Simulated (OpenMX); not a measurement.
## A series of single points on CdS

System: CdS (4 atoms in the cell).
Method: Kohn-Sham DFT of a periodic cell, LDA, OpenMX 2013 LDA set, no spin polarisation (OpenMX 3.8.5).

The 7 runs differ only in the geometry, by an even scaling of the cell at fixed fractional positions. The structure derives from an entry of the Crystallography Open Database.

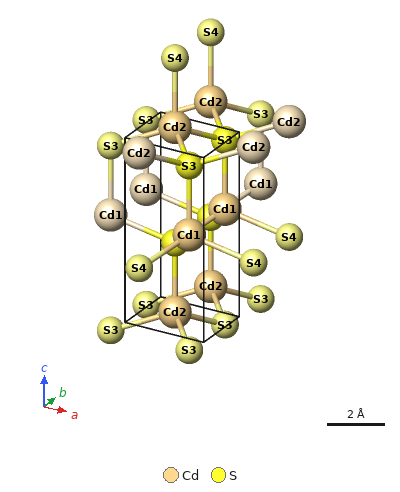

Figure 1. The structure of run 4 (ball-and-stick view of the cell of the calculation, repeated 1 × 2 × 1, seen slightly off an axis; neighbours outside the cell are drawn fainter; atoms are numbered from 1 in the order of the input).

## Input of run 4
```
System.CurrrentDirectory             ./
System.Name                          CdS
DATA.PATH                            ./DFT_DATA13
level.of.stdout                      1
level.of.fileout                     1
Species.Number                       2
<Definition.of.Atomic.Species
  Cd  Cd7.0-s3p2d2           Cd_CA13
  S   S7.0-s2p2d1f1          S_CA13
Definition.of.Atomic.Species>

Atoms.Number                         4
Atoms.SpeciesAndCoordinates.Unit     FRAC
<Atoms.SpeciesAndCoordinates
    1  Cd    0.6666666667    0.3333333333    0.5000000000   6.000  6.000
    2  Cd    0.3333333333    0.6666666667    0.0000000000   6.000  6.000
    3  S     0.6666666667    0.3333333333    0.8750000000   3.000  3.000
    4  S     0.3333333333    0.6666666667    0.3750000000   3.000  3.000
Atoms.SpeciesAndCoordinates>

Atoms.UnitVectors.Unit               Ang
<Atoms.UnitVectors
     4.1500000000    0.0000000000    0.0000000000
    -2.0750000000    3.5940054257    0.0000000000
     0.0000000000    0.0000000000    6.7370000000
Atoms.UnitVectors>

scf.XcType                           LDA
scf.SpinPolarization                 off
scf.ElectronicTemperature            580.226
scf.energycutoff                     500.0
scf.maxIter                          100
scf.EigenvalueSolver                 band
scf.Kgrid                            7 7 5
scf.Mixing.Type                      rmm-diisk
scf.Init.Mixing.Weight               0.05
scf.Min.Mixing.Weight                0.001
scf.Max.Mixing.Weight                0.3
scf.Mixing.History                   25
scf.Mixing.StartPulay                8
scf.criterion                        1.0e-8
scf.stress.tensor                    on
MD.Type                              nomd
Band.dispersion                      on
Band.Nkpath                          9
<Band.kpath
   17   0.000000  0.000000  0.000000    0.500000  0.000000  0.000000  G M
   10   0.500000  0.000000  0.000000    0.333333  0.333333  0.000000  M K
   20   0.333333  0.333333  0.000000    0.000000  0.000000  0.000000  K G
    9   0.000000  0.000000  0.000000    0.000000  0.000000  0.500000  G A
   17   0.000000  0.000000  0.500000    0.500000  0.000000  0.500000  A L
   10   0.500000  0.000000  0.500000    0.333333  0.333333  0.500000  L H
   20   0.333333  0.333333  0.500000    0.000000  0.000000  0.500000  H A
    9   0.500000  0.000000  0.500000    0.500000  0.000000  0.000000  L M
    9   0.333333  0.333333  0.000000    0.333333  0.333333  0.500000  K H
Band.kpath>
```

Command:
```bash
openmx CdS.dat -nt 1 > CdS.std
```

Run 3 has the same physical settings and fractional positions; its lattice vectors (Å) are:
```
   4.122147    0.000000    0.000000
  -2.061073    3.569884    0.000000
   0.000000    0.000000    6.691784
```

## Results, with one run withheld

| run | volume per atom (Å³) | free energy per atom, from the lowest run given (meV) | gap on the mesh (eV) |
| --- | --- | --- | --- |
| 1 | 23.614 | 1.46 | 1.25 |
| 2 | 24.116 | 0.00 | 1.19 |
| 3 | 24.618 | ? | ? |
| 4 | 25.121 | 9.49 | 1.07 |
| 5 | 25.623 | 19.63 | 1.01 |
| 6 | 26.126 | 32.66 | 0.95 |
| 7 | 26.628 | 48.46 | 0.90 |

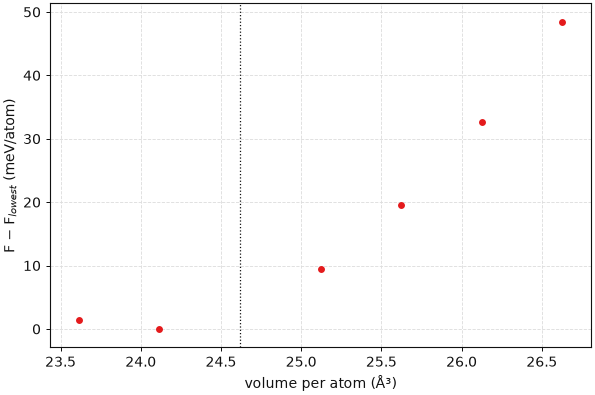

Figure 2. Free energy per atom of the runs given; the dotted line marks run 3.

Fit the runs given and predict run 3.

A cubic polynomial in V^(−2/3) (the Birch–Murnaghan form), fitted to the 6 runs given, misses them by at most 0.05 meV per atom. With x = V^(−2/3) − 0.11644 Å⁻², it reads F = 10.319 − 5652.2 x + 7.6003e+05 x² + 2.2919e+06 x³ (meV per atom). At run 3 it gives 2.83 meV per atom, and the run itself gives 2.81. The fit has its minimum at 24.027 Å³ per atom, where V d²F/dV² gives 67.1 GPa. Cell shape and fractional positions are held, so this is the stiffness under even scaling; the relaxed bulk modulus wasn't computed. The gap on the mesh goes, without turning, from 1.25 eV in run 1 to 0.90 eV in run 7; run 3 has 1.13 eV. These are gaps of this functional on this mesh, which can miss the band edges; they aren't the measured gap.

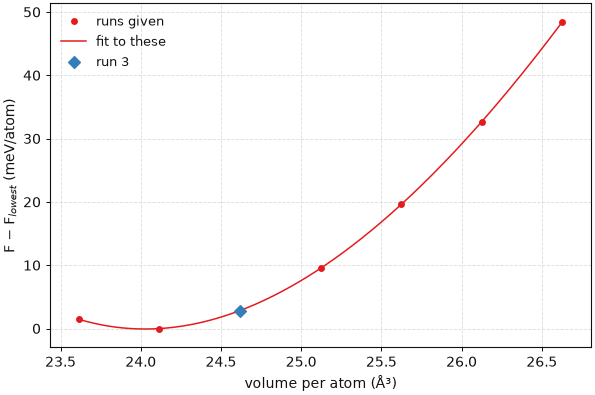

Figure 3. The fit and the withheld run.

## Some lines of the output (run 3)
```
[...]
  Cell_Volume =    664.532086611652 (Bohr^3)
        Total energy (Hartree) at MD = 1
   kloop=0
   kloop=1
   kloop=122
```

Notes: With a small basis of atomic orbitals these values can differ much from converged plane-wave results.

Wall-clock times with 4 atoms in the input: LDA single point (6 runs), 6 to 7 min each; LDA band structure, 7.6 min. They ran on one thread of Intel Xeon at 2.5 GHz (Skylake/Cascade Lake). This isn't a like-for-like benchmark. The hosts were shared, so the times are rough.
